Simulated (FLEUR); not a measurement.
# Energy of SrO along an even scaling of the cell

System: SrO (Fm-3m, 2 atoms in the cell).
Method: Kohn-Sham DFT of a periodic cell, r2SCAN, all-electron, no spin polarisation (FLEUR MaX-R8.1 (later development tree)).

The 5 runs differ only in the geometry, by an even scaling of the cell at fixed fractional positions. The structure derives from an entry of the Crystallography Open Database.

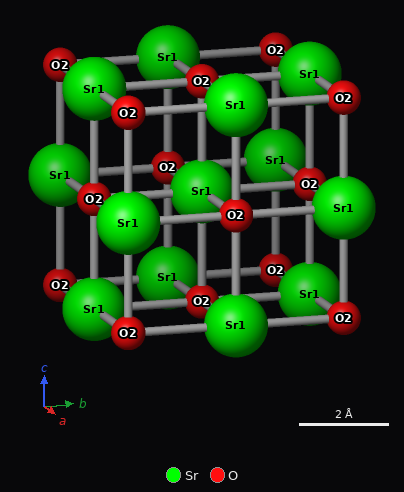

Figure 1. The structure of run 3 (ball-and-stick view of the cell 4 times as large as that of the calculation, set on its symmetry axes, seen slightly off an axis; atoms are numbered from 1 in the order of the input).

**Input of run 3**
```
<?xml version="1.0" encoding="UTF-8" standalone="no"?>
<fleurInput fleurInputVersion="0.39">
   <comment>
      SrO                                                                                                 
   </comment>
   <calculationSetup>
      <cutoffs Kmax="4.1" Gmax="12.7" GmaxXC="12.7" numbands="0"/>
      <scfLoop itmax="60" minDistance="0.00001" maxIterBroyd="15" imix="Anderson" alpha="0.05" precondParam="0.0" spinf="2.0" sdNocoIR="T"/>
      <coreElectrons ctail="F" frcor="F" kcrel="0" coretail_lmax="0"/>
      <xcFunctional name="LibXC" relativisticCorrections="F">
         <LibXCName exchange="mgga_x_r2scan" correlation="mgga_c_r2scan"/>
         <AuxGGA exchange="117" correlation="130"/>
      </xcFunctional>
      <magnetism jspins="1"/>
      <soc l_soc="F" theta="0.0" phi="0.0" spav="F"/>
      <expertModes spex="0" secvar="F"/>
      <geometryOptimization l_f="F" forcealpha="1.0" forcemix="BFGS" epsdisp="0.00001" epsforce="0.00001"/>
      <ldaU l_linMix="F" mixParam="0.05" spinf="1.0"/>
   </calculationSetup>
   <cell>
      <bzIntegration valenceElectrons="16.0" mode="hist" fermiSmearingEnergy="0.00183747">
         <kPointListSelection listName="default-1"/>
         <!-- k-points included here -->
         <xi:include xmlns:xi="http://www.w3.org/2001/XInclude" href="kpts.xml"> </xi:include>
      </bzIntegration>
      <!-- symmetry operations included here -->
      <xi:include xmlns:xi="http://www.w3.org/2001/XInclude" href="sym.xml"> </xi:include>
      <bulkLattice scale="1.0000000000">
         <bravaisMatrix>
            <row-1>    0.0000000000000000     4.8496041535609802     4.8496041535609802</row-1>
            <row-2>    4.8496041535609802     0.0000000000000000     4.8496041535609802</row-2>
            <row-3>    4.8496041535609802     4.8496041535609802     0.0000000000000000</row-3>
         </bravaisMatrix>
      </bulkLattice>
   </cell>
   <atomSpecies>
      <species name="Strontium (Sr)" element="Sr" atomicNumber="38">
         <mtSphere radius="2.4" gridPoints="819" logIncrement="0.015"/>
         <atomicCutoffs lmax="10" lnonsphr="8"/>
         <electronConfig flipSpins="F">
            <coreConfig>(1s1/2) (2s1/2) (2p1/2) (2p3/2) (3s1/2) (3p1/2) (3p3/2) (3d3/2) (3d5/2)</coreConfig>
            <valenceConfig>(4s1/2) (4p1/2) (4p3/2) (5s1/2)</valenceConfig>
         </electronConfig>
         <energyParameters s="5" p="4" d="4" f="4"/>
         <lo type="SCLO" l="0" n="4" eDeriv="0"/>
         <lo type="HELO" l="1" n="5" eDeriv="0"/>
         <lo type="HELO" l="1" n="5" eDeriv="1"/>
         <lo type="SCLO" l="2" n="4" eDeriv="2"/>
         <lo type="SCLO" l="3" n="4" eDeriv="2"/>
      </species>
      <species name="Oxygen (O)" element="O" atomicNumber="8">
         <mtSphere radius="1.95" gridPoints="665" logIncrement="0.016"/>
         <atomicCutoffs lmax="8" lnonsphr="6"/>
         <electronConfig flipSpins="F">
            <coreConfig>(1s1/2)</coreConfig>
            <valenceConfig>(2s1/2) (2p1/2) (2p3/2)</valenceConfig>
            <stateOccupation state="(2p1/2)" spinUp="0.666667" spinDown="0.666667"/>
            <stateOccupation state="(2p3/2)" spinUp="1.333333" spinDown="1.333333"/>
         </electronConfig>
         <energyParameters s="2" p="2" d="3" f="4"/>
         <lo type="SCLO" l="0" n="2" eDeriv="2"/>
         <lo type="SCLO" l="1" n="2" eDeriv="2"/>
         <lo type="SCLO" l="2" n="3" eDeriv="2"/>
      </species>
   </atomSpecies>
   <atomGroups>
      <atomGroup species="Strontium (Sr)">
         <relPos label="                   1">1.000/2.000 1.000/2.000 1.000/2.000</relPos>
         <force calculate="T" relaxXYZ="TTT"/>
      </atomGroup>
      <atomGroup species="Oxygen (O)">
         <relPos label="                   2">.0000000000 .0000000000 .0000000000</relPos>
         <force calculate="T" relaxXYZ="TTT"/>
      </atomGroup>
   </atomGroups>
   <output dos="F" band="F" slice="F">
      <checks vchk="F" cdinf="F"/>
      <bandDOS minEnergy="-.5*Htr" maxEnergy="0.5*Htr" sigma="0.015" storeEVData="T"/>
      <vacuumDOS vacdos="F" integ="F" star="F" nstars="0" locx1="0.0" locy1="0.0" locx2="0.0" locy2="0.0" nstm="0" tworkf="0.0"/>
      <unfoldingBand unfoldBand="F" supercellX="1" supercellY="1" supercellZ="1"/>
      <plotting iplot="0" polar="F">
         <plot TwoD="T" vec1="  1.0  0.0  0.0" vec2="  0.0  1.0  0.0" vec3="  0.0  0.0  1.0" zero="  0.0  0.0  0.0" file="plot"/>
      </plotting>
      <chargeDensitySlicing numkpt="0" minEigenval="0.0" maxEigenval="0.0" nnne="0" pallst="F"/>
      <specialOutput eonly="F"/>
      <moessbauerParams electricFieldGradient="T" isomerShift="T" coreHyperfine="T" valenceHyperfine="T"/>
      <magneticCircularDichroism mcd="F" energyLo="-10.0" energyUp="0.0"/>
   </output>
  <!-- We include the file relax.xml here to enable relaxations (see documentation) -->
  <xi:include xmlns:xi="http://www.w3.org/2001/XInclude" href="relax.xml"> <xi:fallback/> </xi:include>
</fleurInput>
```

Command:
```bash
inpgen -f crystal.txt -profile fastHighL; fleur_MPI
```

Lattice vectors (Å) and fractional positions of run 3:
```
   0.000000    2.566300    2.566300
   2.566300    0.000000    2.566300
   2.566300    2.566300    0.000000
Sr  0.500000  0.500000  0.500000
O   0.000000  0.000000  0.000000
```

Run 2 has the same physical settings and fractional positions; its lattice vectors (Å) are:
```
   0.000000    2.531616    2.531616
   2.531616    0.000000    2.531616
   2.531616    2.531616    0.000000
```

**Results, with one run withheld**

| run | volume per atom (Å³) | free energy per atom, from the lowest run given (meV) | gap on the mesh (eV) |
| --- | --- | --- | --- |
| 1 | 15.887 | 30.95 | 3.80 |
| 2 | 16.225 | ? | ? |
| 3 | 16.901 | 0.00 | 3.83 |
| 4 | 17.577 | 1.96 | 3.84 |
| 5 | 17.915 | 8.00 | 3.83 |

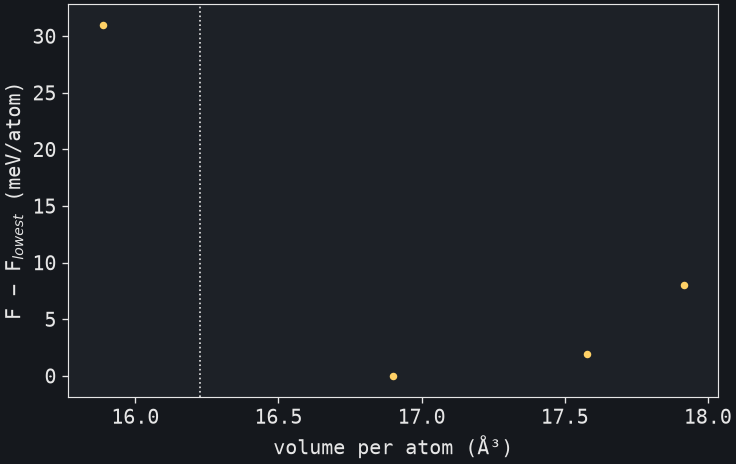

Figure 2. Free energy per atom of the runs given; the dotted line marks run 2.

Estimate the energy of run 2 from the others.

A quadratic polynomial in V^(−2/3) (the Birch–Murnaghan form), fitted to the 4 runs given, misses them by at most 0.17 meV per atom. With x = V^(−2/3) − 0.15101 Å⁻², it reads F = −0.85865 + 716.26 x + 5.0974e+05 x² (meV per atom). At run 2 it gives 15.59 meV per atom, and the run itself gives 15.50. The fit has its minimum at 17.160 Å³ per atom, where V d²F/dV² gives 95.6 GPa: the bulk modulus at this level, since symmetry fixes the shape and the positions. The gap on the mesh lies between 3.80 eV (run 1) and 3.84 eV (run 4); run 2 has 3.81 eV. These are gaps of this functional on this mesh, which can miss the band edges; they aren't the measured gap.

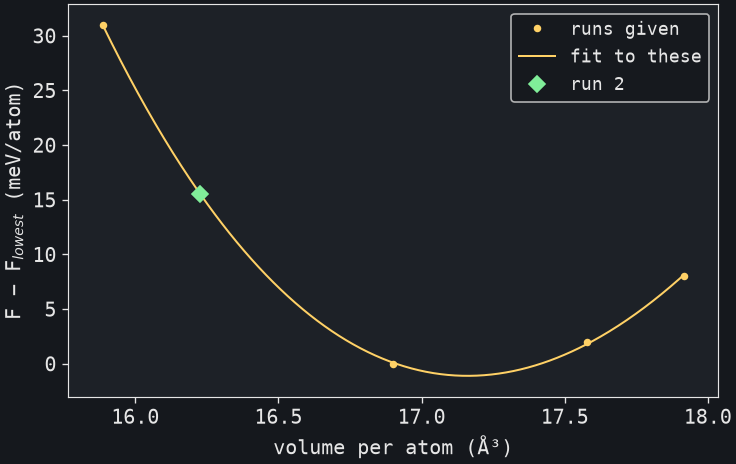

Figure 3. The fit and the withheld run.

**End of the output (run 2)**
```
[...]
The functional 'Perdew, Burke & Ernzerhof' is a correlation functional, it belongs to the 'GGA' family and is defined in the reference(s):
[1] J. P. Perdew, K. Burke, and M. Ernzerhof.,  Phys. Rev. Lett. 77, 3865 (1996)
[2] J. P. Perdew, K. Burke, and M. Ernzerhof.,  Phys. Rev. Lett. 78, 1396 (1997)
 Using same functional for VXC and EXC

 Iteration:    16   Distance:       0.00006899 me/bohr^3
The functional 'Hammer, Hansen, and Norskov' is an exchange functional, it belongs to the 'GGA' family and is defined in the reference(s):
[1] B. Hammer, L. B. Hansen, and J. K. Nørskov.,  Phys. Rev. B 59, 7413 (1999)
The functional 'Perdew, Burke & Ernzerhof' is a correlation functional, it belongs to the 'GGA' family and is defined in the reference(s):
[1] J. P. Perdew, K. Burke, and M. Ernzerhof.,  Phys. Rev. Lett. 77, 3865 (1996)
[2] J. P. Perdew, K. Burke, and M. Ernzerhof.,  Phys. Rev. Lett. 78, 1396 (1997)
 Using same functional for VXC and EXC

 Iteration:    17   Distance:       0.00005766 me/bohr^3
The functional 'Hammer, Hansen, and Norskov' is an exchange functional, it belongs to the 'GGA' family and is defined in the reference(s):
[1] B. Hammer, L. B. Hansen, and J. K. Nørskov.,  Phys. Rev. B 59, 7413 (1999)
The functional 'Perdew, Burke & Ernzerhof' is a correlation functional, it belongs to the 'GGA' family and is defined in the reference(s):
[1] J. P. Perdew, K. Burke, and M. Ernzerhof.,  Phys. Rev. Lett. 77, 3865 (1996)
[2] J. P. Perdew, K. Burke, and M. Ernzerhof.,  Phys. Rev. Lett. 78, 1396 (1997)
 Using same functional for VXC and EXC

 Iteration:    18   Distance:       0.00002649 me/bohr^3
The functional 'Hammer, Hansen, and Norskov' is an exchange functional, it belongs to the 'GGA' family and is defined in the reference(s):
[1] B. Hammer, L. B. Hansen, and J. K. Nørskov.,  Phys. Rev. B 59, 7413 (1999)
The functional 'Perdew, Burke & Ernzerhof' is a correlation functional, it belongs to the 'GGA' family and is defined in the reference(s):
[1] J. P. Perdew, K. Burke, and M. Ernzerhof.,  Phys. Rev. Lett. 77, 3865 (1996)
[2] J. P. Perdew, K. Burke, and M. Ernzerhof.,  Phys. Rev. Lett. 78, 1396 (1997)
 Using same functional for VXC and EXC

 Iteration:    19   Distance:       0.00000396 me/bohr^3

 ********************************************************************
 Run finished successfully
 Stop message:
   all done
 ********************************************************************
```

Cost: 5 timed runs behind this (r2SCAN equation of state; inputs of 2 atoms) took 24 to 32 s of wall time each (median 28 s), on one thread of Arm Neoverse V2. The hosts were shared, so the times are rough.
